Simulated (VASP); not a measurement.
## Energy of SnTe along an even scaling of the cell

System: SnTe (Fm-3m, 2 atoms in the cell).
Method: Kohn-Sham DFT of a periodic cell, PBE, VASP PAW PBE potentials, recommended, no spin polarisation (VASP 6.6.1).

The 7 runs differ only in the geometry, by an even scaling of the cell at fixed fractional positions. The structure derives from an entry of the Crystallography Open Database.

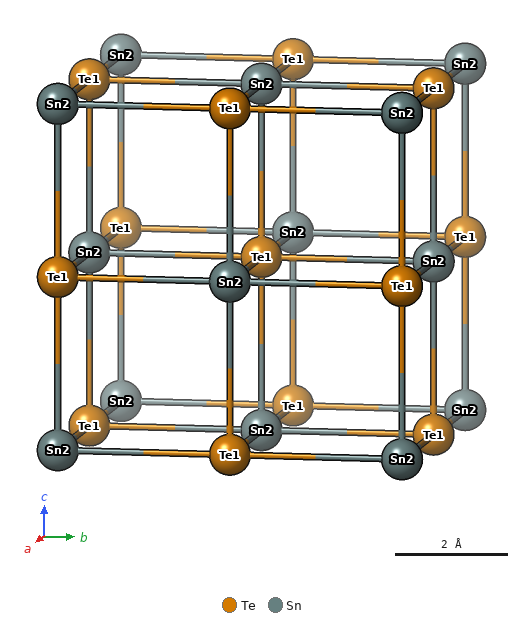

Figure 1. The structure of run 4 (ball-and-stick view of the cell 4 times as large as that of the calculation, set on its symmetry axes, seen slightly off an axis; atoms are numbered from 1 in the order of the input).

## INCAR of run 4
```
SYSTEM = SnTe
PREC = Accurate ; ENCUT = 520
EDIFF = 1E-7 ; ISMEAR = -1
SIGMA = 0.05 ; LREAL = .FALSE.
LASPH = .TRUE. ; NELM = 80
ALGO = Normal ; ISIF = 2
LWAVE = .FALSE. ; LCHARG = .TRUE.
GGA = PE ; LELF = .TRUE.
LVHAR = .TRUE. ; NBANDS = 17
```

## KPOINTS of run 4
```
regular mesh
0
G
  7 7 7
  0 0 0
```

## POSCAR of run 4
```
SnTe
1.0
    0.0000000000      3.1508500000      3.1508500000
    3.1508500000      0.0000000000      3.1508500000
    3.1508500000      3.1508500000      0.0000000000
Te Sn
1 1
Direct
    0.5000000000      0.5000000000      0.5000000000
    0.0000000000      0.0000000000      0.0000000000
```

Command:
```bash
cat potpaw_PBE.64/Te/POTCAR potpaw_PBE.64/Sn_d/POTCAR > POTCAR
mpirun -np 1 vasp_std > vasp.out
```

Lattice vectors (Å) and fractional positions of run 4:
```
   0.000000    3.150850    3.150850
   3.150850    0.000000    3.150850
   3.150850    3.150850    0.000000
Te  0.500000  0.500000  0.500000
Sn  0.000000  0.000000  0.000000
```

Run 2 has the same physical settings and fractional positions; its lattice vectors (Å) are:
```
   0.000000    3.108266    3.108266
   3.108266    0.000000    3.108266
   3.108266    3.108266    0.000000
```

## Results, with one run withheld

| run | volume per atom (Å³) | free energy per atom, from the lowest run given (meV) | pressure (GPa) | gap on the mesh (eV) |
| --- | --- | --- | --- | --- |
| 1 | 29.404 | 56.04 | 5.73 | 0.59 |
| 2 | 30.030 | ? | ? | ? |
| 3 | 30.656 | 21.08 | 3.26 | 0.67 |
| 4 | 31.281 | 10.35 | 2.16 | 0.66 |
| 5 | 31.907 | 3.50 | 1.26 | 0.66 |
| 6 | 32.532 | 0.16 | 0.41 | 0.66 |
| 7 | 33.158 | 0.00 | −0.37 | 0.67 |

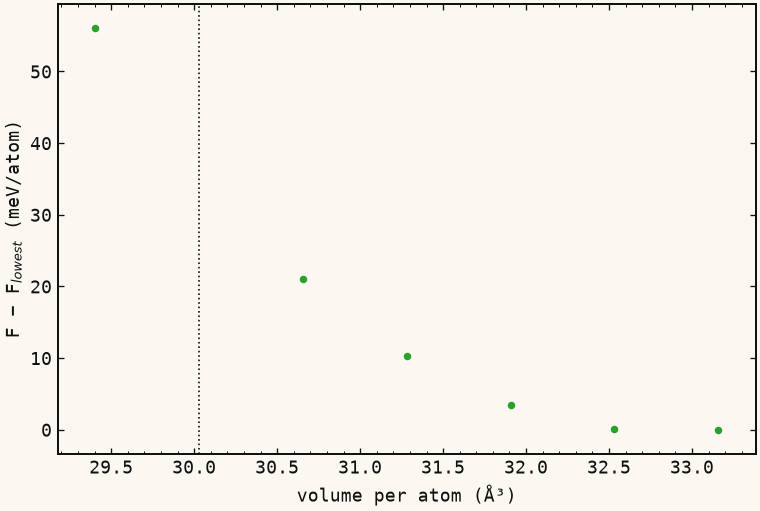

Figure 2. Free energy per atom of the runs given; the dotted line marks run 2.

Fit the runs given and predict run 2.

A cubic polynomial in V^(−2/3) (the Birch–Murnaghan form), fitted to the 6 runs given, misses them by under 0.01 meV per atom. With x = V^(−2/3) − 0.10037 Å⁻², it reads F = 8.155 + 5788 x + 9.9633e+05 x² + 1.9271e+06 x³ (meV per atom). At run 2 it gives 36.16 meV per atom, and the run itself gives 36.15. The slope of the fit gives a pressure −dF/dV of 4.45 GPa there, and the run prints 4.42 GPa. The fit has its minimum at 32.877 Å³ per atom, where V d²F/dV² gives 40.3 GPa: the bulk modulus at this level, since symmetry fixes the shape and the positions. The gap on the mesh lies between 0.59 eV (run 1) and 0.67 eV (run 3); run 2 has 0.64 eV. These are gaps of this functional on this mesh, which can miss the band edges; they aren't the measured gap.

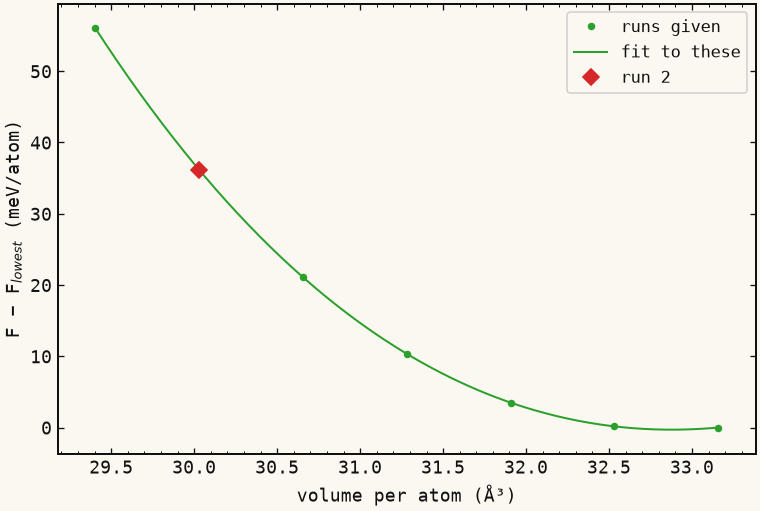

Figure 3. The fit and the withheld run.

## OSZICAR and lines of OUTCAR (run 2)
```
N       E                     dE             d eps       ncg     rms          rms(c)
DAV:   1     0.130995632230E+03    0.13100E+03   -0.95829E+03   680   0.135E+03
DAV:   2     0.493280963194E+01   -0.12606E+03   -0.12284E+03   720   0.342E+02
DAV:   3    -0.717861474362E+01   -0.12111E+02   -0.11605E+02   884   0.909E+01
DAV:   4    -0.752200464871E+01   -0.34339E+00   -0.34301E+00   827   0.159E+01
DAV:   5    -0.753411438039E+01   -0.12110E-01   -0.12109E-01   916   0.298E+00    0.534E+00
DAV:   6    -0.749429049577E+01    0.39824E-01   -0.91688E-02   919   0.209E+00    0.336E+00
DAV:   7    -0.749592641869E+01   -0.16359E-02   -0.46693E-02   803   0.113E+00    0.670E-01
DAV:   8    -0.749556246883E+01    0.36395E-03   -0.73137E-03   903   0.675E-01    0.195E-01
DAV:   9    -0.749570143234E+01   -0.13896E-03   -0.53740E-04   890   0.237E-01    0.579E-02
DAV:  10    -0.749568287547E+01    0.18557E-04   -0.10498E-04   927   0.972E-02    0.188E-02
DAV:  11    -0.749568578067E+01   -0.29052E-05   -0.26604E-05   835   0.452E-02    0.122E-02
DAV:  12    -0.749568594632E+01   -0.16565E-06   -0.27592E-06   906   0.194E-02    0.536E-03
DAV:  13    -0.749568526398E+01    0.68234E-06   -0.29647E-07   743   0.332E-03    0.655E-03
DAV:  14    -0.749568546852E+01   -0.20455E-06   -0.92874E-08   557   0.267E-03    0.591E-04
DAV:  15    -0.749568561704E+01   -0.14852E-06   -0.19512E-08   385   0.739E-04    0.272E-03
DAV:  16    -0.749568551835E+01    0.98692E-07   -0.11910E-08   395   0.807E-04
   1 F= -.74956855E+01 E0= -.74956330E+01  d E =-.104971E-03
[... from OUTCAR:]
  free energy    TOTEN  =        -7.49568552 eV
  energy without entropy =       -7.49558055  energy(sigma->0) =       -7.49563303
 E-fermi :   7.5583     XC(G=0):  -9.6821     alpha+bet :-11.9860
  free  energy   TOTEN  =        -7.4956855183 eV
  energy  without entropy=       -7.4955805470  energy(sigma->0) =       -7.49563303
```

Wall times with 2 atoms in the input: PBE single point, 25 s; PBE equation of state (6 runs), 20 to 37 s each. They ran on one MPI rank of Intel Xeon Platinum 8488C (Sapphire Rapids). Each time covers all that its run computed. The hosts were shared with other jobs, which can slow a run.
